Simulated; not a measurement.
## Run report: GaN, single-point calculation (part 2 of 2)

GaN (slab, 22 atoms in the cell); DFT PBEsol, scalar-relativistic, plane waves, PAW, no spin polarisation; cutoff 420 eV, 7×5×1 k-mesh, Gaussian smearing of 0.05 eV. The structure derives from a Materials Project entry. It belongs to a series of runs on one base structure; here: (2 1 0) slab cut from the bulk.

Geometry of the input (Å; fractional positions):
```
4.4982  0.0000  0.0000
-2.2491  5.0292  0.0000
0.0000  0.0000  25.5613
N  0.1000  0.7000  0.2934
Ga 0.7000  0.4000  0.3131
N  0.8000  0.1000  0.3328
Ga 0.4000  0.8000  0.3524
N  0.5000  0.5000  0.3721
Ga 0.1000  0.2000  0.3918
N  0.2000  0.9000  0.4115
Ga 0.8000  0.6000  0.4311
N  0.9000  0.3000  0.4508
Ga 0.5000  0.0000  0.4705
N  0.6000  0.7000  0.4902
Ga 0.2000  0.4000  0.5098
N  0.3000  0.1000  0.5295
Ga 0.9000  0.8000  0.5492
N  0.0000  0.5000  0.5689
Ga 0.6000  0.2000  0.5885
N  0.7000  0.9000  0.6082
Ga 0.3000  0.6000  0.6279
N  0.4000  0.3000  0.6476
Ga 0.0000  0.0000  0.6672
N  0.1000  0.7000  0.6869
Ga 0.7000  0.4000  0.7066
```

### Output, continued
```
--- Forces (eV/Å), atoms counted from 1 ---
  atom   1  N     -0.89012342    -0.64984367     0.40065401
  atom   2  Ga     2.22410873     0.97189874     0.92595295
  atom   3  N     -0.64631347    -0.08811940     0.27530436
  atom   4  Ga    -0.19274620     0.23231479    -1.21270261
  atom   5  N     -0.25964645    -0.43319209    -0.13321468
  atom   6  Ga    -0.22258120    -0.18893152    -0.77868405
  atom   7  N     -0.13563647     0.05012065     0.58729722
  atom   8  Ga     0.30005323     0.06198068    -0.24385702
  atom   9  N     -0.02324158     0.04601802     0.36143260
  atom  10  Ga    -0.02276062     0.04392417    -0.29208811
  atom  11  N     -0.04052419    -0.02217153     0.16808590
  atom  12  Ga    -0.08256872    -0.02963703    -0.18678534
  atom  13  N     -0.03575697     0.01806057     0.24807220
  atom  14  Ga     0.17987404    -0.05836652    -0.16611399
  atom  15  N     -0.04939085    -0.07824423    -0.06489596
  atom  16  Ga     0.18151503    -0.02652046    -0.28697154
  atom  17  N     -0.33687749     0.22666807     0.19818270
  atom  18  Ga    -0.48931906     0.29487972     0.46858885
  atom  19  N     -0.71415729     0.07571769     0.31634390
  atom  20  Ga     0.89561178    -0.86880886    -0.15943577
  atom  21  N     -1.08986245     0.23084855     0.13355605
  atom  22  Ga     1.45036250     0.19139137    -0.55870186
  max |Σ_I F_I| component: 1.98e-5 eV/Å
--- Stress (GPa, compression-positive) ---
       -1.598019      -0.021951       0.116694
       -0.021951      -1.509585      -0.019428
        0.116695      -0.019428      -0.632976
  P = ⅓ Tr σ = -1.2469 GPa (-12.469 kbar)
--- Band table (eV; the first three rows and the last of 18) ---
  k-point 0: bands = ["-15.3771", "-14.9651", "-14.6903", "-14.5770", "-14.4805", "-14.4136", "-14.2782", "-14.1555", "-13.9888", "-13.5661", "-13.2498", "-13.2246", "-13.1992", "-13.1877", "-13.1495", "-13.1431", "-13.0872", "-13.0393", "-13.0330", "-13.0219", "-12.9907", "-12.9800", "-12.9533", "-12.9308", "-12.9195", "-12.8952", "-12.8839", "-12.8639", "-12.8507", "-12.8338", "-12.8208", "-12.8153", "-12.7916", "-12.7730", "-12.7673", "-12.7442", "-12.7365", "-12.7290", "-12.7120", "-12.7064", "-12.6913", "-12.6791", "-12.6707", "-12.6414", "-12.6117", "-12.6036", "-12.5748", "-12.5612", "-12.5464", "-12.4765", "-12.3553", "-12.3361", "-12.3227", "-12.2907", "-12.2294", "-12.1777", "-12.0235", "-12.0153", "-11.4457", "-11.0837", "-10.9683", "-10.8143", "-10.7361", "-10.6245", "-10.3694", "-10.0314", "-5.5861", "-5.4030", "-5.3414", "-5.2067", "-4.9691", "-4.7761", "-4.6379", "-4.2098", "-3.7076", "-3.6483", "-3.1431", "-3.1006", "-3.0026", "-2.9030", "-2.8264", "-2.4223", "-2.3598", "-2.1360", "-2.0375", "-1.8691", "-1.6631", "-1.4944", "-1.3973", "-1.0983", "-0.8713", "-0.3632", "-0.2319", "-0.0352", "0.3067", "0.4048", "0.5738", "0.7945", "1.1084", "1.3990", "2.3645", "2.6061", "3.7401", "4.3756", "4.8930", "5.2395", "5.8521", "6.1825", "6.1841", "6.5393", "6.6075", "6.8213", "7.1607", "7.3594", "7.5057", "7.8322", "7.9239", "8.2040", "8.3149", "8.3313", "8.4188"]
  k-point 1: bands = ["-15.2734", "-14.9005", "-14.6925", "-14.5698", "-14.4974", "-14.4157", "-14.2852", "-14.1713", "-13.9842", "-13.5637", "-13.2503", "-13.2193", "-13.1915", "-13.1779", "-13.1420", "-13.1341", "-13.0861", "-13.0401", "-13.0168", "-13.0027", "-12.9880", "-12.9733", "-12.9566", "-12.9267", "-12.9160", "-12.8974", "-12.8858", "-12.8552", "-12.8471", "-12.8286", "-12.8242", "-12.8083", "-12.7869", "-12.7693", "-12.7541", "-12.7452", "-12.7346", "-12.7261", "-12.7147", "-12.6967", "-12.6908", "-12.6764", "-12.6646", "-12.6390", "-12.6131", "-12.5989", "-12.5722", "-12.5522", "-12.5364", "-12.4800", "-12.3552", "-12.3425", "-12.3189", "-12.2715", "-12.2182", "-12.1187", "-12.0223", "-12.0092", "-11.6059", "-11.3813", "-11.2013", "-10.9068", "-10.7839", "-10.6792", "-10.4149", "-10.0980", "-5.4798", "-5.3463", "-5.2778", "-5.0734", "-4.9442", "-4.6966", "-4.4637", "-4.2157", "-3.4560", "-3.2616", "-3.2201", "-3.1656", "-2.7961", "-2.7513", "-2.5908", "-2.4865", "-2.2462", "-2.0703", "-2.0029", "-1.8470", "-1.6364", "-1.5217", "-1.3689", "-1.0531", "-0.8148", "-0.7312", "-0.4855", "-0.1331", "0.0568", "0.3349", "0.5746", "0.9253", "1.1591", "1.3187", "2.3674", "3.0312", "4.0249", "4.4694", "4.9531", "5.1103", "5.5226", "5.5658", "6.0729", "6.2690", "6.4746", "6.7541", "7.1969", "7.2888", "7.5530", "7.6934", "7.8371", "7.8945", "8.0065", "8.2280", "8.3421"]
  k-point 2: bands = ["-15.0288", "-14.8147", "-14.7147", "-14.5900", "-14.5111", "-14.4147", "-14.3044", "-14.2036", "-13.9761", "-13.5596", "-13.2505", "-13.2112", "-13.1891", "-13.1613", "-13.1362", "-13.1075", "-13.0806", "-13.0408", "-12.9855", "-12.9815", "-12.9714", "-12.9649", "-12.9494", "-12.9253", "-12.9116", "-12.8871", "-12.8784", "-12.8557", "-12.8419", "-12.8284", "-12.8130", "-12.8005", "-12.7775", "-12.7579", "-12.7429", "-12.7333", "-12.7270", "-12.7189", "-12.7026", "-12.6938", "-12.6825", "-12.6710", "-12.6443", "-12.6191", "-12.6104", "-12.5774", "-12.5504", "-12.5235", "-12.5132", "-12.4717", "-12.3493", "-12.3349", "-12.3186", "-12.2651", "-12.2186", "-12.1863", "-12.0346", "-12.0141", "-11.8636", "-11.7864", "-11.3639", "-11.1441", "-10.8942", "-10.7827", "-10.4902", "-10.2287", "-5.6023", "-5.4316", "-5.2207", "-4.9455", "-4.6901", "-4.4632", "-3.9595", "-3.7228", "-3.4195", "-3.3384", "-3.1053", "-2.7573", "-2.5234", "-2.4109", "-2.3570", "-2.1771", "-2.0885", "-2.0402", "-1.9570", "-1.8339", "-1.5830", "-1.5344", "-1.4126", "-1.2392", "-1.0168", "-0.8551", "-0.6849", "-0.5140", "-0.1202", "0.2729", "0.5324", "0.8240", "1.2032", "1.2754", "2.3802", "3.4156", "4.1175", "4.5434", "4.7791", "4.9790", "5.2835", "5.5270", "5.7474", "6.0113", "6.3475", "6.5738", "6.7955", "7.2603", "7.4002", "7.5723", "7.7439", "7.9050", "7.9969", "8.1262", "8.2849"]
  k-point 17: bands = ["-14.9501", "-14.7677", "-14.6868", "-14.5814", "-14.5250", "-14.4181", "-14.3417", "-14.2156", "-13.9810", "-13.5572", "-13.2485", "-13.2180", "-13.1874", "-13.1735", "-13.1408", "-13.1143", "-13.0723", "-13.0501", "-13.0263", "-12.9989", "-12.9814", "-12.9751", "-12.9465", "-12.9324", "-12.9216", "-12.9015", "-12.8884", "-12.8718", "-12.8398", "-12.8239", "-12.8128", "-12.8044", "-12.7773", "-12.7647", "-12.7438", "-12.7333", "-12.7266", "-12.7198", "-12.7074", "-12.6872", "-12.6763", "-12.6559", "-12.6296", "-12.6143", "-12.5996", "-12.5891", "-12.5659", "-12.5306", "-12.4852", "-12.3953", "-12.3532", "-12.3217", "-12.2950", "-12.2575", "-12.1240", "-12.0238", "-12.0017", "-11.6814", "-11.5746", "-11.5228", "-11.2754", "-11.1668", "-10.9735", "-10.8411", "-10.7085", "-10.1575", "-6.0235", "-5.9149", "-5.8463", "-5.7686", "-5.3742", "-5.2955", "-4.9575", "-4.6013", "-4.3494", "-3.5317", "-3.2115", "-2.9815", "-2.6700", "-2.5668", "-2.3354", "-2.0634", "-1.8634", "-1.4789", "-1.4010", "-1.2293", "-1.0853", "-1.0118", "-0.9141", "-0.8297", "-0.7214", "-0.5970", "-0.5181", "-0.4277", "-0.0260", "0.3690", "0.5749", "0.9617", "1.3021", "1.3526", "2.3015", "3.5115", "4.9753", "5.1761", "5.7435", "6.0204", "6.3126", "6.4075", "6.6605", "6.6915", "6.8739", "7.1513", "7.4551", "7.6049", "7.7168", "7.8738", "7.9452", "8.0853", "8.1768", "8.3935", "8.4297"]
```

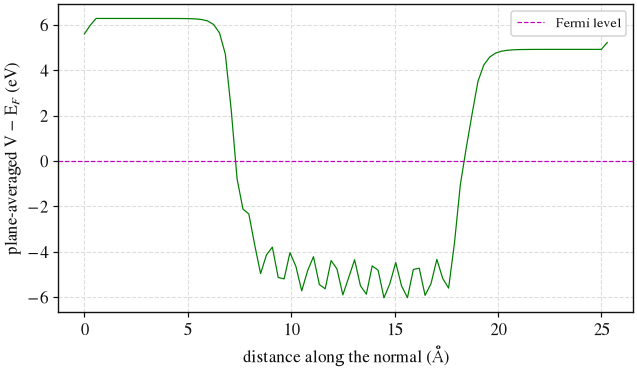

Plane average of the electrostatic potential energy of an electron across the cell, from the Fermi level. The vacuum level lies 4.92 eV above the Fermi level on the upper side and 6.28 eV on the lower.

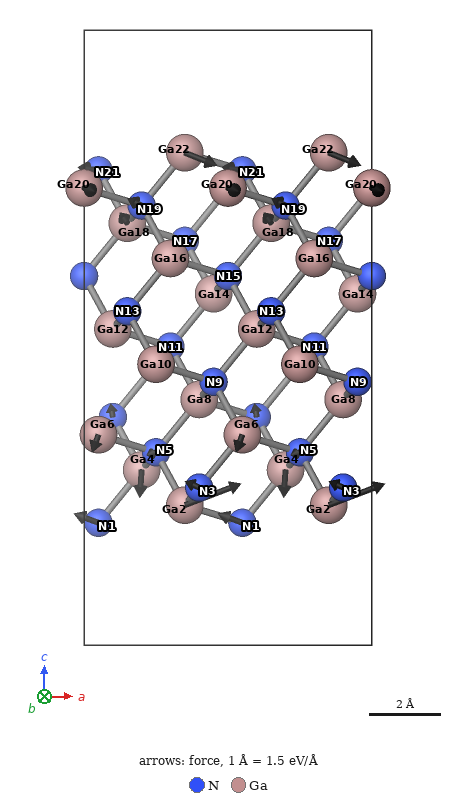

Forces on the atoms as black arrows (ball-and-stick view of the 2 × 1 repeat of the cell, with the vacuum cut short, along the b axis; atoms are numbered from 1 in the order of the input); the smallest are left out. The largest act on Ga2 (2.60 eV/Å); Ga22 (1.57 eV/Å); Ga20 (1.26 eV/Å); Ga4 (1.25 eV/Å), among others. The geometry is not a stationary point of this energy.

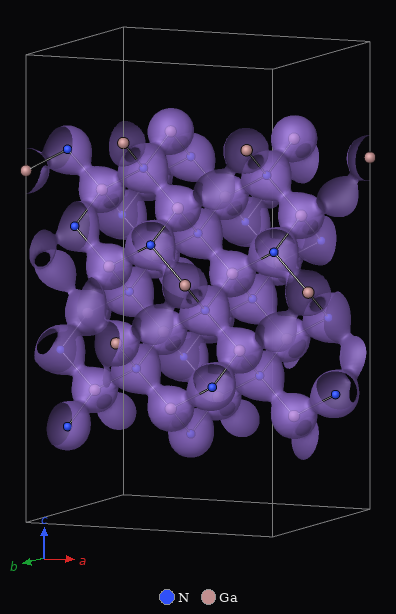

Isosurface of the valence charge density (pseudo) at 0.6 e/Å³ (purple), seen at an oblique angle. Sticks mark near contacts. At this value the density is joined into sheets; it holds about 80 % of the electrons treated as valence (semicore included). On the grid the lowest density along these lines, outside the cores, is 0.72 e/Å³ (Ga–N, 1.95 Å). The plotted fields are those of the smooth pseudo-waves, so they aren't physical inside the PAW spheres.

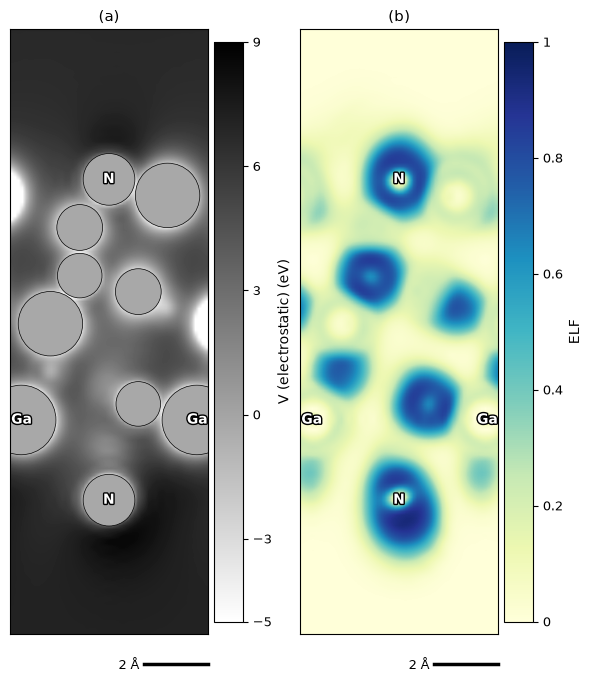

(a) electrostatic potential energy of an electron; (b) ELF on the (100) plane of the calculation cell, a cut from vacuum to vacuum. Grey discs, where drawn, cover atomic cores.

### Summary

| quantity | value |
| --- | --- |
| outcome | converged |
| electrons treated | 198 |
| free energy | −45340.9900 eV |
| work function, top face | 4.92 eV |
| work function, bottom face | 6.28 eV |
| Fermi energy | 1.285 eV |
| gap on the k-point mesh | none (metallic) |
| work function (upper face) | 4.92 eV |
| largest force (length of the vector) | 2.598 eV/Å |
| wall time | 3.9 min (CPU time 7.5 min) |
| peak memory | 1.6 GiB |

### Notes

Warnings of the run: the exchange-correlation potential is rough where the density is thin.

Hardware used: 2 threads of Intel Xeon at 2.5 GHz (Skylake/Cascade Lake). The host was shared, and the program was a development build.
